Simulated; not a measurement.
The coordinates of a crystal:

```yaml
crystal:
  lattice:
    - [3.28540, 0.00000, 0.00000]
    - [-1.64270, 2.84524, 0.00000]
    - [0.00000, 0.00000, 4.17080]
  atoms:
    - { symbol: Y, position: [0.00000, 0.00000, 0.00000] }
    - { symbol: B, position: [0.33333, 0.66667, 0.50000] }
    - { symbol: B, position: [0.66667, 0.33333, 0.50000] }
```

Give a crystallographic description of this input.

The stoichiometry is YB₂. Space group: P6/mmm (No. 191). Lattice: primitive hexagonal. Among the common structure types it is AlB₂ type. The cell comprises 1 formula unit: 1 Y, 2 B. Neighbours within bonding distance: Y 12 and B 9.

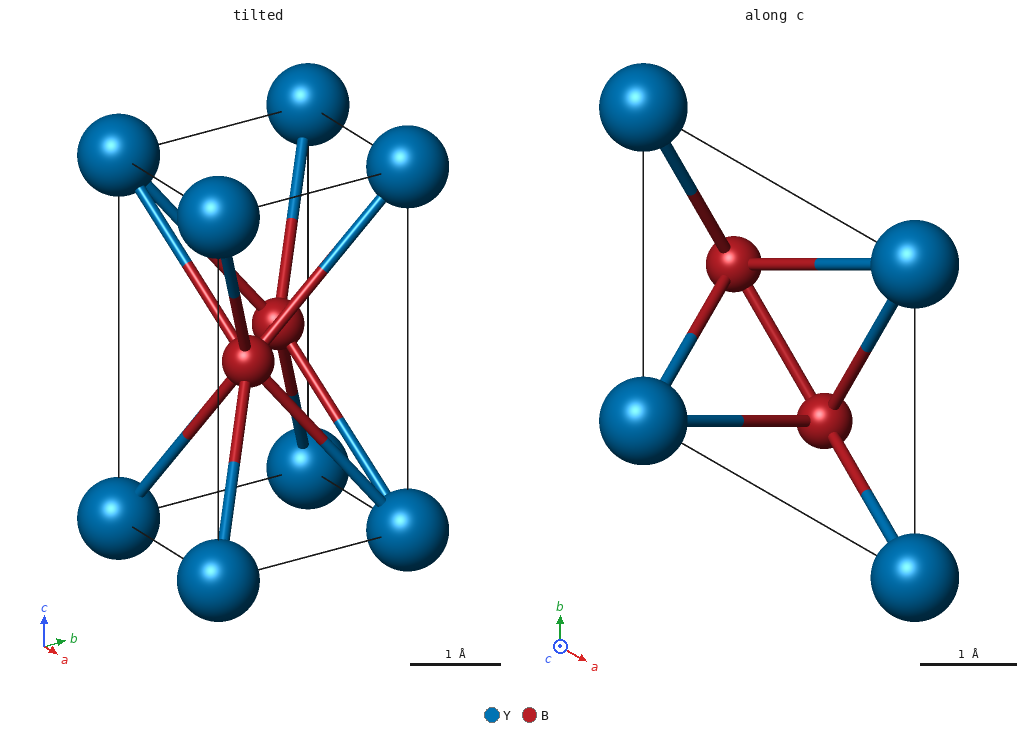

The figure gives a ball-and-stick picture of the atoms, viewed slightly off an axis and along the c axis. The edges of the conventional unit cell are marked. Colours: yttrium blue, boron red.

The cell started as a structure as deposited in the Crystallography Open Database. The cell was then strained or its atoms displaced on purpose. It was run through an electronic-structure code as a DFT input.

At this level of theory the cell isn't at rest (stretched, at -10 GPa), so its distances can differ from those at equilibrium, the more so the softer the solid.

The PBE single point behind this (3 atoms in its input) took 7.1 s of wall time on one thread (processor not recorded). Command: `dft run input.yaml --threads 1 --pin off --max-ram 1331MiB --backend cpu --events-out ev --progress --plain --runs-dir out`. The program was a development build.
